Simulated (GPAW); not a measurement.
ZnO

```xyz
8
Lattice="4.6290 0.0000 0.0000 0.0000 0.0000 -4.6290 0.0000 4.6290 0.0000" Properties=species:S:1:pos:R:3 pbc="T T T"
Zn    2.3145    0.0000   -2.3145
Zn    0.0000    2.3145   -2.3145
Zn    0.0000    0.0000    0.0000
Zn    2.3145    2.3145    0.0000
O     3.4717    1.1572   -3.4717
O     1.1572    3.4717   -3.4717
O     1.1572    1.1572   -1.1572
O     3.4717    3.4717   -1.1572
```

Space group F-43m.

All numbers below come from Kohn-Sham DFT of a periodic cell, PBE, GPAW PAW data sets (gpaw-data 1.2.1) in GPAW 26.7.0.

The density is the valence pseudo-density of a PAW calculation; it isn't the true density close to the nuclei.

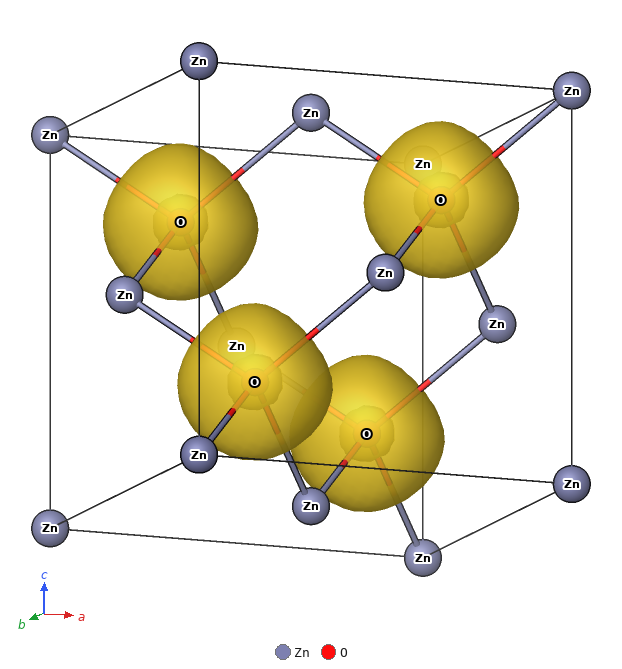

Figure 1. Isosurface of the electron localisation function at 0.65 (yellow), seen at an oblique angle. Core shells and regions of very low density are left out. Sticks mark near contacts.

Q: What do the ELF domains correspond to?

A: The surface consists of four regions wrapped around O (the valence shell of each), counted in one cell of 8 atoms. Regions shared between cells count once. Profiles from the grid: Zn–O (2.00 Å): the ELF peaks at about 0.85 in the valence shell of O, 0.6 Å from its nucleus, and is about 0.25 at the midpoint; no localised pair shows between them.

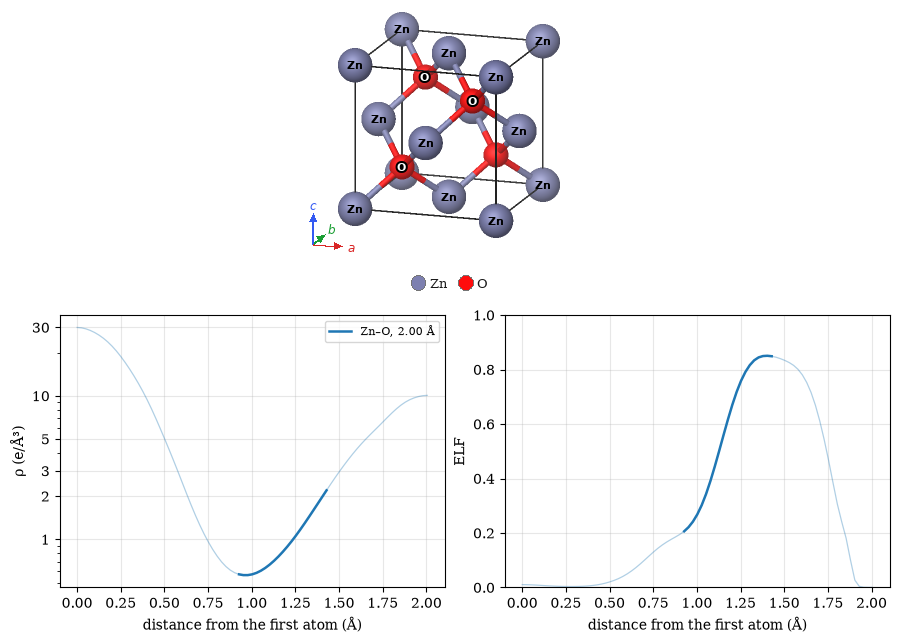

Figure 2. Valence charge density (pseudo) and ELF along straight lines between neighbouring atoms. Thin, pale parts lie inside the atomic spheres. The structure is drawn too.

Q: What can be read from the curves?

A: Zn–O (2.00 Å): ρ is about 0.57 e/Å³ halfway; the ELF peaks at about 0.85 in the valence shell of O, 0.6 Å from its nucleus, and is about 0.25 at the midpoint (no shared electron pair shows on this line).

Q: Does the calculation make it a metal, or give it a gap?

A: It is gapped, with a Kohn–Sham gap of 0.62 eV on the k-point mesh (the band edges may lie off the mesh, which would make the gap smaller).

Run time: the PBE single point behind this (2 atoms in its input) took 16 s of wall time on one thread of Intel Xeon 6975P-C (Granite Rapids). The host was shared, so the time is rough.
